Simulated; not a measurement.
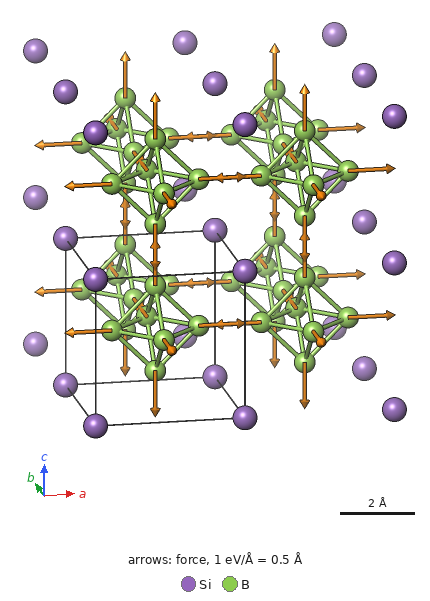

Starting geometry of crystalline SiB$_{6}$ (set up in Pm-3m) (coarse preliminary run) with the computed forces as orange arrows. A ball-and-stick model of the cell of the calculation, repeated 2 × 2 × 2 with one cell outlined, seen slightly off an axis.

Level of theory: DFT PBE, scalar-relativistic, plane waves, PAW. (plane-wave cutoff 420 eV; k-point mesh 6 × 6 × 6; occupations gaussian; smearing width 0.1 eV; no spin polarisation; cell and atoms relaxed; force threshold 0.05 eV/Å; at most 80 steps)

Q: Is this structure relaxed? If not, where do the atoms go?

A: It isn't relaxed: the largest force vector, on B atoms, is 2.66 eV/Å. The atoms end up moving mostly along the starting forces (cosine between the two patterns 1.00). Over 3 accepted moves (4 points after the start) the energy falls by 46.2 meV per atom. The largest force component goes from 2.7 to 0.011 eV/Å. The pressure goes from 3.95 to −0.09 GPa. The SCF was repeated once at an unchanged geometry on a basis and grid sized afresh for the cell, which shifted the energy by less than 0.05 meV per atom at most. The largest moves relative to the cell, 0.040 Å, are those of B atoms. Si stays in place. The drawn cell changes as follows: a = b = c 4.130 → 4.134 Å (+0.1 %); the volume changes by +0.3 %. Among the contacts that change: B–B 1.735 → 1.656 Å, B–B 1.694 → 1.752 Å. The space group stays Pm-3m (No. 221).

Cost: the PBE cell relaxation behind this (7 atoms in its input) needed 3.3 s of wall time on 2 threads of Intel Xeon Platinum 8581C (Emerald Rapids), with a peak memory of 0.41 GiB. Command: `dft run input.yaml --threads 2 --pin off --max-ram 5120MiB --backend cpu --events-out ev --progress --plain --runs-dir out`. The host was shared, so the time is rough. The program was a development build.
